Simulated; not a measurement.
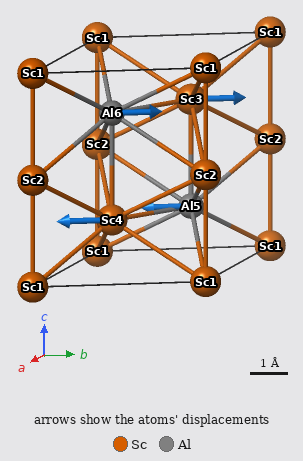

Phonons of solid Sc₂Al, at the zone centre. The optical levels lie at 91, 145 (×2), 171 (×2), 205, 210 (×2), 225, 234, 235, 300 (×2), 307 (×2) cm⁻¹. One mode is drawn. The blue arrows are the displacements of the atoms (eigenvector over the root of the mass), of arbitrary overall length and sign. The picture is a ball-and-stick view of the cell of the calculation, seen slightly off an axis.

Method: DFT PBEsol, scalar-relativistic, plane waves, PAW. Set-up: plane-wave cutoff 420 eV; k-point mesh 12 × 12 × 8; occupations gaussian; smearing width 0.15 eV; no spin polarisation.

Q: To which level does it belong?

A: The level at 145 cm⁻¹. This is the E₂g mode (doubly degenerate; one member of the set is drawn), optical level 2 of 10, counted from below, Raman-active by symmetry. The Sc (2a) atoms stay at rest; atoms of one kind move against one another, with no net shift of any sublattice; the kinetic energy is shared as Sc 65 %, Al 35 %.

Timing: the PBEsol phonon run behind this took 3.7 min on 2 threads of Intel Xeon Platinum 8259CL (Skylake/Cascade Lake), with a peak memory of 1.4 GiB. The host was shared with other jobs. The program was a development build.
